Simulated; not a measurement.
MoP: several calculations on one system

Part 1: Relaxation

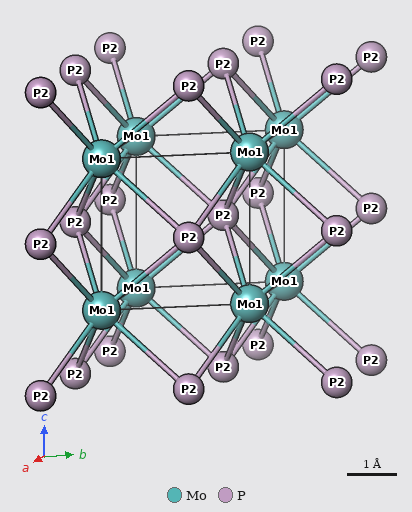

Starting structure of a crystal of MoP (set up in P-6m2). A ball-and-stick model of the cell of the calculation, seen slightly off an axis.

All numbers below come from an electronic-structure code, DFT PBEsol, scalar-relativistic, plane waves, PAW.

The input:
```yaml
crystal:
  lattice:
    - [3.2230000535, 0.0, 0.0]
    - [-1.6115000268, 2.7911999227, 0.0]
    - [0.0, 0.0, 3.191]
  atoms:
    - { symbol: Mo, position: [0.0, 0.0, 0.0] }
    - { symbol: P, position: [0.3333333333, 0.6666666667, 0.5] }
basis:
  ecutwfc: 420
kpoints:
  mp_grid: { grid: [18, 18, 14] }
hamiltonian:
  xc: pbesol
scf:
  occupations: { method: gaussian, width: 0.1 }
output:
  forces: true
  stress: true
  eigenvalues: true
  write_density: true
  write_potential: true
  elf: true
  volumetric_format: npy
relax:
  adjacent_minimum: "off"
  f_tol: 0.005
  max_steps: 80
  cell: { stress_tol: 0.05 }
```

Run as
```bash
dft run input.yaml --threads 1 --pin off --max-ram 2560MiB --backend cpu --events-out ev --progress --plain --runs-dir out
```

### Predict the outcome.

Over 3 accepted moves (4 points after the start) the energy falls by 5.3 meV per cell of the calculation. All forces vanish by symmetry, so only the cell relaxes. Pressure: −3.70 GPa at the start and −0.01 GPa at the end. At 1 point the geometry stayed and the basis and grid were re-selected for the new cell (energy shift of 0.1 meV per cell of the calculation at most each time). No atom moves by more than 0.005 Å relative to the cell. The drawn cell changes as follows: a = b 3.223 → 3.206 Å (−0.5 %), c 3.191 → 3.174 Å (−0.5 %); the volume changes by −1.6 %. Near-neighbour distances that change, for instance: Mo1–P2 2.451 → 2.438 Å. The space group stays P-6m2 (No. 187).

Part 2: Relaxation

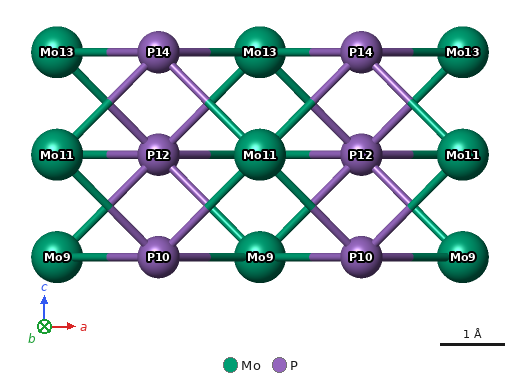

This is the input geometry for a relaxation of a slab of composition MoP (cut from the P-6m2 phase). A ball-and-stick model of the atoms within 5.0 Å of the atom that moves most (axes of the 2 × 1 repeat of the cell, outlined in the plane, without the vacuum), seen along the b axis.

Case: (1 1 0) slab, atoms relaxed. The slab is the (1 1 0) face of MoP.

Computed with DFT PBEsol, scalar-relativistic, plane waves, PAW.

Input
```yaml
crystal:
  lattice:
    - [3.1741350971, 0.0, 0.0]
    - [0.0, 5.5533613671, 0.0]
    - [0.0, 0.0, 24.6187040406]
  atoms:
    - { symbol: Mo, position: [0.0, 0.5, 0.3046464179] }
    - { symbol: P, position: [0.5, 0.1666666667, 0.3046464179] }
    - { symbol: Mo, position: [0.0, 0.0, 0.3697642786] }
    - { symbol: P, position: [0.5, 0.6666666667, 0.3697642786] }
    - { symbol: Mo, position: [0.0, 0.5, 0.4348821393] }
    - { symbol: P, position: [0.5, 0.1666666667, 0.4348821393] }
    - { symbol: Mo, position: [0.0, 0.0, 0.5] }
    - { symbol: P, position: [0.5, 0.6666666667, 0.5] }
    - { symbol: Mo, position: [0.0, 0.5, 0.5651178607] }
    - { symbol: P, position: [0.5, 0.1666666667, 0.5651178607] }
    - { symbol: Mo, position: [0.0, 0.0, 0.6302357214] }
    - { symbol: P, position: [0.5, 0.6666666667, 0.6302357214] }
    - { symbol: Mo, position: [0.0, 0.5, 0.6953535821] }
    - { symbol: P, position: [0.5, 0.1666666667, 0.6953535821] }
basis:
  ecutwfc: 420
kpoints:
  mp_grid: { grid: [11, 6, 1] }
hamiltonian:
  xc: pbesol
scf:
  occupations: { method: gaussian, width: 0.1 }
output:
  forces: true
  eigenvalues: true
  write_density: true
  write_potential: true
  elf: true
  volumetric_format: npy
relax:
  adjacent_minimum: "off"
  f_tol: 0.02
  max_steps: 60
efield:
  axis: 3
  dipole_correction: true
  ramp_width: 0.04
```

Command:
```bash
dft run input.yaml --threads 1 --pin off --max-ram 2560MiB --backend cpu --events-out ev --progress --plain --runs-dir out
```

Q: What does the optimiser find from here?

A: The energy falls by 0.568 eV per cell of the calculation in 5 accepted moves (6 points after the start). The largest force component goes from 1.8 to 0.0052 eV/Å. The line search rejected the trial step at point 4 of the run, counted from 0. The largest moves relative to the structure's centre, 0.28 Å, are those of Mo1 and Mo13. Mo13 goes at 29° to the normal (−c side). By element the largest moves are Mo 0.28 Å, P 0.16 Å. The lattice vectors keep their values. Near-neighbour distances that change, for instance: Mo11–Mo13 3.206 → 2.922 Å, Mo9–Mo13 3.206 → 2.951 Å, P12–Mo13 2.438 → 2.356 Å, Mo11–P14 2.438 → 2.490 Å. Bond angles that change, for instance: P12–Mo13–P14 135.4° → 151.6°, Mo11–P14–Mo13 135.4° → 122.7°, Mo11–P14–Mo13 82.2° → 72.9°.

After the run, drawn alike:

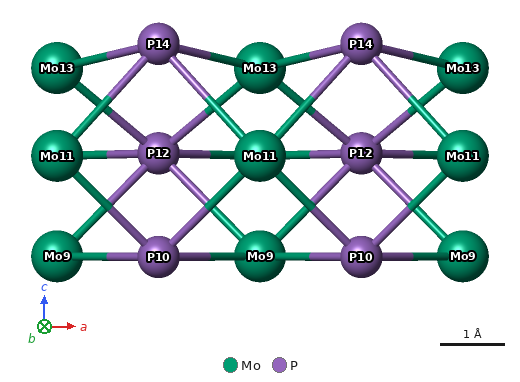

Part 3: A change

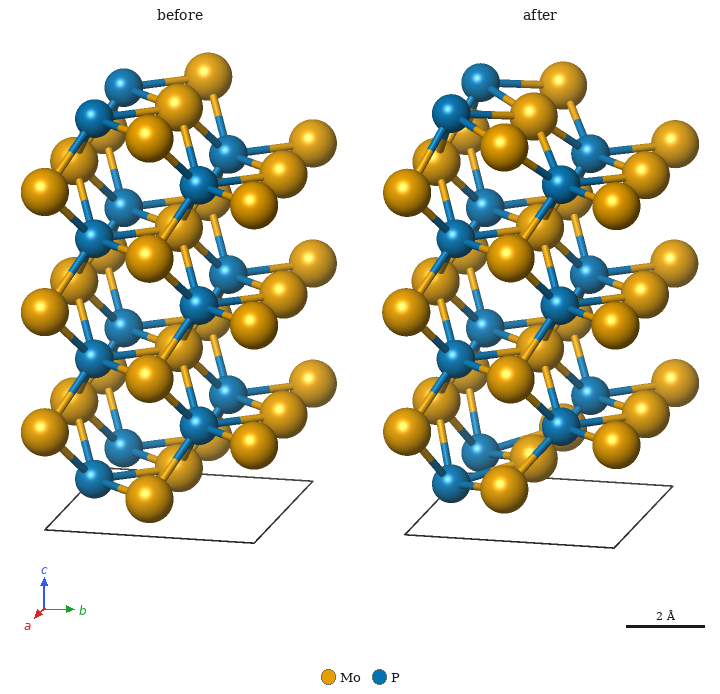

Left: a (1 1 0) slab of MoP as cut from the relaxed bulk. Right: the same structure after one change, at the same scale. A ball-and-stick model of the 2 × 1 repeat of the cell, outlined in the plane, without the vacuum, seen slightly off an axis.

All numbers below come from DFT PBEsol, scalar-relativistic, plane waves, PAW. Set-up: plane-wave cutoff 420 eV; occupations gaussian; smearing width 0.1 eV; no spin polarisation. The k-mesh is chosen for each cell (11×6×21, 11×6×1).

The atoms of the slab are relaxed at the bulk's in-plane cell.

How do the computed properties respond?

The surface energy (mean of the two faces) falls from 3.00 to 2.74 J/m². The top spacing, between the MoP and MoP planes, goes from 1.60 to 1.54 Å (−3.7 %), the bottom one (MoP to MoP) from 1.60 to 1.54 Å (−3.7 %). The top plane rumples by 0.38 Å. The cell doesn't change. The largest moves relative to the structure's centre, 0.28 Å, are those of Mo atoms. Largest moves by element: Mo 0.28 Å, P 0.16 Å. Some distances before and after: Mo–P 2.438 → 2.356 to 2.490 Å.

Wall times, where recorded: PBEsol cell relaxation (2 atoms), 62 s on one thread of Arm Neoverse V1; PBEsol single point (2 runs, 2 to 14 atoms), 13 s to 2.2 min each on one thread of Arm Neoverse V2; PBEsol relaxation (14 atoms), 13 min on one thread of Arm Neoverse V2. The times give a sense of scale, and aren't a controlled comparison. The hosts were shared, and the program was a development build.
